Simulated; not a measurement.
**ZrO2: density, localisation and related maps**

Input

```
crystal:
  lattice:
    - [3.5961, 0.0, 0.0]
    - [0.0, 3.5961, 0.0]
    - [0.0, 0.0, 5.177]
  atoms:
    - { symbol: Zr, position: [0.0, 0.0, 0.0] }
    - { symbol: Zr, position: [0.5, 0.5, 0.5] }
    - { symbol: O, position: [0.0, 0.5, 0.203] }
    - { symbol: O, position: [0.0, 0.5, 0.703] }
    - { symbol: O, position: [0.5, 0.0, 0.297] }
    - { symbol: O, position: [0.5, 0.0, 0.797] }
basis:
  ecutwfc: 500
kpoints:
  mp_grid: { grid: [6, 6, 6] }
hamiltonian:
  xc: r2scan
scf:
  occupations: { method: gaussian, width: 0.02 }
output:
  forces: true
  stress: true
  eigenvalues: true
  write_density: true
  write_potential: true
  elf: true
  volumetric_format: npy
relax:
  adjacent_minimum: "off"
  f_tol: 0.005
  max_steps: 80
  cell: { stress_tol: 0.05 }
```

Command:

```sh
dft run input.yaml --threads 2 --pin off --max-ram 5120MiB --backend cpu --events-out ev --progress --plain --runs-dir out
```

Below, planes, directions and counts refer to the conventional cell (a = 3.60 Å, b = 3.60 Å, c = 5.23 Å, α = 90.00°, β = 90.00°, γ = 90.00°).

The fields are those of the run's last geometry, not of the input's.

Space group P4₂/nmc.

These are results of DFT r2SCAN, scalar-relativistic, plane waves, PAW, not measurements.

The density is the valence pseudo-density of a PAW calculation; it isn't the true density close to the nuclei.

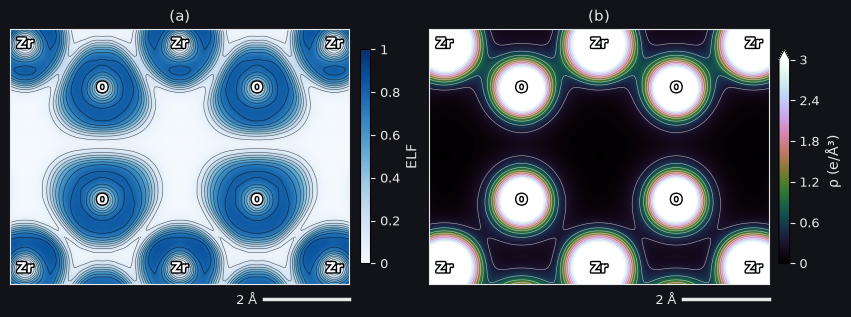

Figure 1. (a) electron localisation function; (b) valence charge density (pseudo) on the (100) plane of the conventional cell.

What does the map show?

- The section cuts through Zr and O sites.
- Zr–O (2.07 Å): ρ is about 0.72 e/Å³ halfway; the ELF peaks at about 0.85 in the valence shell of O, 0.6 Å from its nucleus, and drops to about 0.25 between the two atoms: no shared electron pair shows on this line.
- Zr–O (2.40 Å): the density is about 0.31 e/Å³ at the midpoint; the ELF is about 0.10 at the midpoint; no shared electron pair shows on this line.
- Between the atoms the lowest density in this plane is 0.02 e/Å³.
- The features right at Zr lie inside the PAW spheres, where the map follows smoothed inner orbitals and isn't to be read closely.

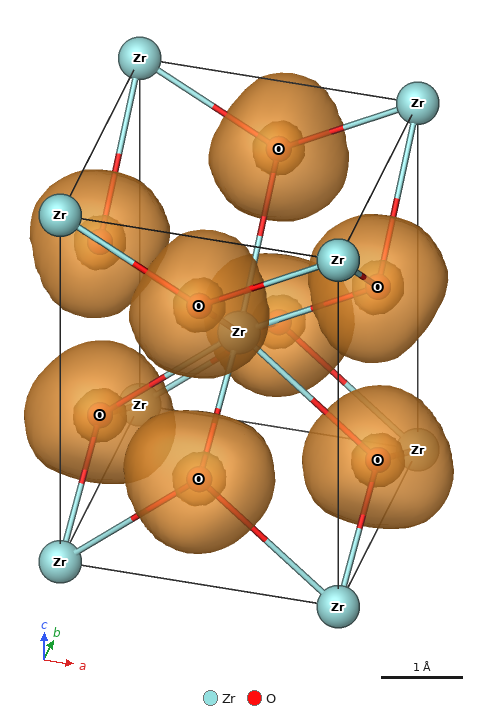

Figure 2. Isosurface of the electron localisation function at 0.65 (orange), seen at an oblique angle. Only the valence region is drawn (cores and ρ < 0.01 e/Å³ removed). Sticks mark near contacts.

What do the ELF domains correspond to?

The surface consists of four regions wrapped around O (the valence shell of each), counted in one cell of 6 atoms. Regions shared between cells count once.

Does the calculation make it a metal, or give it a gap?

It is gapped, with a Kohn–Sham gap of 4.6 eV on the k-point mesh, an upper bound to the gap of this method.

Run time: a run of the r2SCAN cell relaxation behind this (6 atoms in its input) took 13 s (wall time) on 2 threads of AMD EPYC 9R45 (Zen 5), with a peak memory of 0.6 GiB. The host was shared, and the program was a development build.
